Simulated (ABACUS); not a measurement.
**Electronic-structure run, with input and output: MgO (part 2 of 2)**

The same run, continued: MgO (Fm-3m, 2 atoms in the cell); Kohn-Sham DFT of a periodic cell, B86bPBE, unnamed-code NC PBE, no spin polarisation (ABACUS 3.10.1); cutoff 1251.72 eV, 9×9×9 k-mesh, fermi-dirac of 0.05 eV. The structure derives from a Materials Project entry.

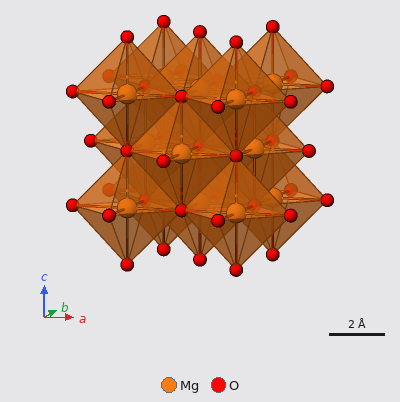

Fig. 1: The structure (polyhedral view of the cell 4 times as large as that of the calculation, set on its symmetry axes, seen slightly off an axis; polyhedra are completed across the faces of the cell).

What the program printed, continued
```
----------------------------------------------------------
 E_KohnSham     -153.2395146761      -2084.9305583499
 E_Harris       -153.2537635783      -2085.1244246100
 E_Fermi        0.7825316862         10.6468897982
----------------------------------------------------------

 PW ALGORITHM --------------- ION=   1  ELEC=   4--------------------------------

 Density error is 6.12330623341e-05
                          Error Threshold = 1.3955556347e-05
----------------------------------------------------------
     Energy           Rydberg                 eV
----------------------------------------------------------
 E_KohnSham     -153.2398428538      -2084.9350234367
 E_Harris       -153.2332893650      -2084.8458586468
 E_Fermi        0.7815025539         10.6328877346
----------------------------------------------------------

 PW ALGORITHM --------------- ION=   1  ELEC=   5--------------------------------

 Density error is 6.2009882405e-06
                          Error Threshold = 3.82706639588e-07
----------------------------------------------------------
     Energy           Rydberg                 eV
----------------------------------------------------------
 E_KohnSham     -153.2398446185      -2084.9350474469
 E_Harris       -153.2387576588      -2084.9202586008
 E_Fermi        0.7817912924         10.6368162228
----------------------------------------------------------

 PW ALGORITHM --------------- ION=   1  ELEC=   6--------------------------------

 Density error is 1.94775596721e-07
                          Error Threshold = 3.87561765031e-08
----------------------------------------------------------
     Energy           Rydberg                 eV
----------------------------------------------------------
 E_KohnSham     -153.2398449885      -2084.9350524799
 E_Harris       -153.2391394186      -2084.9254527093
 E_Fermi        0.7819475866         10.6389427156
----------------------------------------------------------

 PW ALGORITHM --------------- ION=   1  ELEC=   7--------------------------------

 Density error is 3.16459823916e-08
                          Error Threshold = 1.2173474795e-09
----------------------------------------------------------
     Energy           Rydberg                 eV
----------------------------------------------------------
 E_KohnSham     -153.2398450137      -2084.9350528234
 E_Harris       -153.2398838972      -2084.9355818598
 E_Fermi        0.7820254422         10.6400019950
----------------------------------------------------------

 PW ALGORITHM --------------- ION=   1  ELEC=   8--------------------------------

 Density error is 1.26333590274e-09
                          Error Threshold = 1.97787389947e-10
----------------------------------------------------------
     Energy           Rydberg                 eV
----------------------------------------------------------
 E_KohnSham     -153.2398450146      -2084.9350528359
 E_KS(sigma->0) -153.2398450146      -2084.9350528359
 E_Harris       -153.2398580090      -2084.9352296338
 E_band         -21.5036504599       -292.5721740548
 E_one_elec     -73.9267042742       -1005.8244124900
 E_Hartree      41.5289795078        565.0307534310
 E_xc           -25.6673545601       -349.2222746041
 E_Ewald        -95.1747656881       -1294.9191191727
 E_entropy(-TS) 0.0000000000         0.0000000000
 E_descf        0.0000000000         0.0000000000
 E_exx          0.0000000000         0.0000000000
 E_Fermi        0.7820187813         10.6399113682
----------------------------------------------------------

 charge density convergence is achieved
 final etot is -2084.9350528 eV
 EFERMI = 10.639911368 eV
The vacuum level is 6.3205236896 eV

 STATE ENERGY(eV) AND OCCUPATIONS    NSPIN == 1
 1/35 kpoint (Cartesian) = 0.0000 0.0000 0.0000 (463 pws)
       1       -64.1730     0.00274348
       2       -30.9448     0.00274348
       3       -30.9448     0.00274348
       4       -30.9448     0.00274348
       5       -9.08894     0.00274348
       6        8.19616     0.00274348
       7        8.19616     0.00274348
       8        8.19616     0.00274348
       9        13.1151    8.68346e-25
      10        24.1312        0.00000
      11        24.1312        0.00000
      12        24.1312        0.00000
      13        28.1048        0.00000
      14        29.8475        0.00000
      15        29.8475        0.00000
      16        32.7891        0.00000
      17        32.7891        0.00000
      18        32.7891        0.00000

 2/35 kpoint (Cartesian) = 0.078567 0.078567 0.078567 (467 pws)
       1       -64.1720      0.0219479
       2       -30.9553      0.0219479
       3       -30.9459      0.0219479
       4       -30.9459      0.0219479
       5       -8.95263      0.0219479
       6        7.41972      0.0219479
       7        8.11258      0.0219479
       8        8.11258      0.0219479
       9        13.8587    2.41958e-30
      10        22.6908        0.00000
      11        24.4266        0.00000
      12        24.4266        0.00000
      13        29.0413        0.00000
      14        29.0413        0.00000
      15        30.0242        0.00000
      16        32.8366        0.00000
      17        34.1228        0.00000
      18        34.1228        0.00000

 3/35 kpoint (Cartesian) = 0.15713 0.15713 0.15713 (463 pws)
       1       -64.1692      0.0219479
       2       -30.9819      0.0219479
       3       -30.9485      0.0219479
       4       -30.9485      0.0219479
       5       -8.58673      0.0219479
       6        5.91553      0.0219479
       7        7.90901      0.0219479
       8        7.90901      0.0219479
       9        15.1760    8.73315e-42
      10        21.1397        0.00000
      11        24.9511        0.00000
      12        24.9511        0.00000
      13        28.4507        0.00000
      14        28.4507        0.00000
      15        30.6468        0.00000
      16        35.3992        0.00000
      17        36.4142        0.00000
      18        36.4142        0.00000

 4/35 kpoint (Cartesian) = 0.23570 0.23570 0.23570 (458 pws)
       1       -64.1661      0.0219479
       2       -31.0119      0.0219479
       3       -30.9516      0.0219479
       4       -30.9516      0.0219479
       5       -8.12606      0.0219479
       6        4.51321      0.0219479
       7        7.68993      0.0219479
       8        7.68993      0.0219479
       9        16.0269    3.55393e-49
      10        20.6761        0.00000
      11        24.9499        0.00000
      12        24.9499        0.00000
      13        29.2920        0.00000
      14        29.2920        0.00000
      15        29.9142        0.00000
      16        37.7154        0.00000
      17        38.4257        0.00000
      18        38.4257        0.00000

 5/35 kpoint (Cartesian) = 0.31427 0.31427 0.31427 (461 pws)
       1       -64.1641      0.0219479
       2       -31.0314      0.0219479
       3       -30.9536      0.0219479
       4       -30.9536      0.0219479
       5       -7.79197      0.0219479
       6        3.66737      0.0219479
       7        7.55321      0.0219479
       8        7.55321      0.0219479
       9        16.2321    5.86215e-51
      10        20.9217        0.00000
      11        24.7276        0.00000
      12        24.7276        0.00000
      13        29.4259        0.00000
      14        30.6506        0.00000
      15        30.6506        0.00000
      16        37.1890        0.00000
      17        39.2907        0.00000
      18        39.2907        0.00000

 6/35 kpoint (Cartesian) = 0.0000 0.0000 0.15713 (466 pws)
       1       -64.1716      0.0164609
       2       -30.9547      0.0164609
       3       -30.9482      0.0164609
       4       -30.9482      0.0164609
       5       -8.90929      0.0164609
       6        7.34633      0.0164609
       7        8.00866      0.0164609
       8        8.00866      0.0164609
       9        14.0997    1.46156e-32
      10        22.2536        0.00000
      11        24.5578        0.00000
      12        24.5578        0.00000
      13        27.6308        0.00000
      14        30.2284        0.00000
      15        30.8211        0.00000
      16        33.3747        0.00000
      17        33.3747        0.00000
      18        34.6312        0.00000

[... levels at 29 further k points ...]

------------------------------------------------------------------------------------------
 TOTAL-FORCE (eV/Angstrom)
------------------------------------------------------------------------------------------
                       Mg1         0.0000000000         0.0000000000         0.0000000000
                        O1         0.0000000000         0.0000000000         0.0000000000
------------------------------------------------------------------------------------------

----------------------------------------------------------------
 TOTAL-STRESS (KBAR)
----------------------------------------------------------------
        76.2579176075         0.0000000000         0.0000000000
        -0.0000000000        76.2579176075         0.0000000000
        -0.0000000000         0.0000000000        76.2579176075
----------------------------------------------------------------
 TOTAL-PRESSURE: 76.257918 KBAR

 --------------------------------------------
 !FINAL_ETOT_IS -2084.9350528358895644 eV
 --------------------------------------------
```

Standard output
```
ABACUS v3.10.1

               Atomic-orbital Based Ab-initio Computation at UStc

 dft_functional readin is: GGA_X_B86_MGC+GGA_C_PBE
 dft_functional in pseudopot file is: PBE
 Please make sure this is what you need
 dft_functional readin is: GGA_X_B86_MGC+GGA_C_PBE
 dft_functional in pseudopot file is: PBE
 Please make sure this is what you need

%%%%%%%%%%%%%%%%%%%%%%%%%%%%%%%%%%%%%%%%%%%%%%%%%%%%%%%%%%%%%%%%%%%%%%%%%%%%%%%%%%%%%%%%%%%%%%%%%%%%%%%%%
 Warning: the number of valence electrons in pseudopotential > 2 for Mg: [Ne] 3s2
 Pseudopotentials with additional electrons can yield (more) accurate outcomes, but may be less efficient.
 If you're confident that your chosen pseudopotential is appropriate, you can safely ignore this warning.
%%%%%%%%%%%%%%%%%%%%%%%%%%%%%%%%%%%%%%%%%%%%%%%%%%%%%%%%%%%%%%%%%%%%%%%%%%%%%%%%%%%%%%%%%%%%%%%%%%%%%%%%%

 UNIFORM GRID DIM        : 36 * 36 * 36
 UNIFORM GRID DIM(BIG)   : 36 * 36 * 36
func,idGGA_X_B86_MGC 105
func,idGGA_C_PBE 130
 ---------------------------------------------------------
 Self-consistent calculations for electrons
 ---------------------------------------------------------
 SPIN    KPOINTS         PROCESSORS  THREADS
 1       35              4           4
 ---------------------------------------------------------
 Use plane wave basis
 ---------------------------------------------------------
 ELEMENT NATOM       XC
 Mg      1
 O       1
 ---------------------------------------------------------
 Initial plane wave basis and FFT box
 ---------------------------------------------------------
 -------------------------------------------
 SELF-CONSISTENT :
 -------------------------------------------
 START CHARGE      : atomic
 ITER       ETOT/eV          EDIFF/eV         DRHO
 DA1     -2.08275270e+03   0.00000000e+00   4.0431e-01
 DA2     -2.08428716e+03  -1.53445836e+00   2.4259e-01
 DA3     -2.08493056e+03  -6.43395005e-01   2.2329e-03
 DA4     -2.08493502e+03  -4.46508678e-03   6.1233e-05
 DA5     -2.08493505e+03  -2.40101924e-05   6.2010e-06
 DA6     -2.08493505e+03  -5.03298426e-06   1.9478e-07
 DA7     -2.08493505e+03  -3.43543722e-07   3.1646e-08
 DA8     -2.08493505e+03  -1.24852923e-08   1.2633e-09
----------------------------------------------------------------
 TOTAL-STRESS (KBAR)
----------------------------------------------------------------
        76.2579176075         0.0000000000         0.0000000000
        -0.0000000000        76.2579176075         0.0000000000
        -0.0000000000         0.0000000000        76.2579176075
----------------------------------------------------------------
 TOTAL-PRESSURE: 76.257918 KBAR
```

This output came from the following input.

The input
```
INPUT_PARAMETERS
suffix              MgO
calculation         scf
basis_type          pw
pseudo_dir          ./
symmetry            1
dft_functional      GGA_X_B86_MGC+GGA_C_PBE
ecutwfc             92
pseudo_rcut         10
nspin               1
nbands              18
ks_solver           dav
smearing_method     fd
smearing_sigma      0.00367493
scf_thr             1e-08
scf_nmax            100
mixing_type         broyden
mixing_beta         0.7
cal_force           1
cal_stress          1
out_chg             1
out_pot             2
out_elf             1
```

File STRU
```
ATOMIC_SPECIES
Mg 24.3050 Mg.upf
O 15.9990 O.upf

LATTICE_CONSTANT
5.6041865537

LATTICE_VECTORS
0.0000000000 0.7071067812 0.7071067812
0.7071067812 0.0000000000 0.7071067812
0.7071067812 0.7071067812 0.0000000000

ATOMIC_POSITIONS
Cartesian

Mg
0.0
1
0.0000000000 0.0000000000 0.0000000000 1 1 1

O
0.0
1
0.7071067812 0.7071067812 0.7071067812 1 1 1
```

File KPT
```
K_POINTS
0
Gamma
9 9 9 0 0 0
```

Launched with:
```bash
OMP_NUM_THREADS=1 mpirun -np 4 abacus > log
```

Key numbers

- outcome: converged
- space group (tolerance 0.01 Å): Fm-3m (225)
- electrons treated: 16
- free energy: −2084.9351 eV
- Fermi energy of the self-consistent step: 10.640 eV
- gap on the k-point mesh: 4.92 eV
- pressure: 7.63 GPa
- largest force (length of the vector): under 0.001 eV/Å
- hardware: 4 threads of Intel Xeon (Sapphire Rapids), 16 GiB of memory available, shared host

Notes

The cell is under a pressure of 7.6 GPa at this level, so it is not at its volume of zero pressure.
